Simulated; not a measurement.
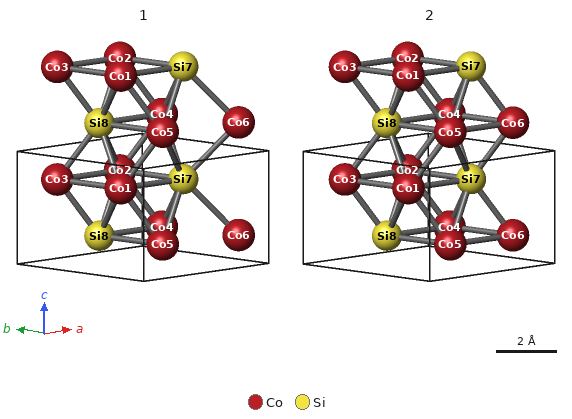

Two geometries of a crystal of Co3Si (set up in P1), drawn at one scale. One is the start of a relaxation, the other its converged end. The picture is a ball-and-stick view of the cell of the calculation, repeated 1 × 1 × 2 with one cell outlined, seen from a free direction.

Method: DFT PBEsol, scalar-relativistic, plane waves, PAW. Settings: plane-wave cutoff 420 eV; k-point mesh 12 × 12 × 10; occupations gaussian; smearing width 0.15 eV; no spin polarisation; cell and atoms relaxed; force threshold 0.01 eV/Å; at most 80 steps.

**Which one is relaxed?**

Structure 2 is the relaxed one. After 5 accepted moves (6 points after the start) the energy has fallen by 1.314 eV per cell of the calculation. The largest force component goes from 5.5 to 0.00022 eV/Å. The pressure goes from 8.71 to 0.00 GPa. At 1 point the geometry stayed and the basis and grid were re-selected for the new cell (energy shift of less than 0.05 meV per cell of the calculation at most each time). The largest move is that of Co6, 0.39 Å along [−1 1 0]. Largest moves by element: Co 0.39 Å, Si 0.06 Å. The lattice vectors keep their values. Among the contacts that change: Co4–Co6 2.848 → 2.448 Å, Co4–Co6 (another image) 2.062 → 2.442 Å, Co5–Co6 2.065 → 2.442 Å, Co6–Si7 2.706 → 2.410 Å. Within 0.06 Å the space group is Amm2 at the start and P6_3/mmc at the end; at a tighter tolerance it can be lower.

Limits of the set-up: an element that often carries a moment was run without spin polarisation.

Cost: the PBEsol cell relaxation behind this (8 atoms in its input) took 7.5 min of wall time on 2 threads of AMD EPYC 9R45 (Zen 5), with a peak memory of 2.7 GiB. The command was `dft run input.yaml --threads 2 --pin off --max-ram 5120MiB --backend cpu --events-out ev --progress --plain --runs-dir out`. The host was shared, and the program was a development build.
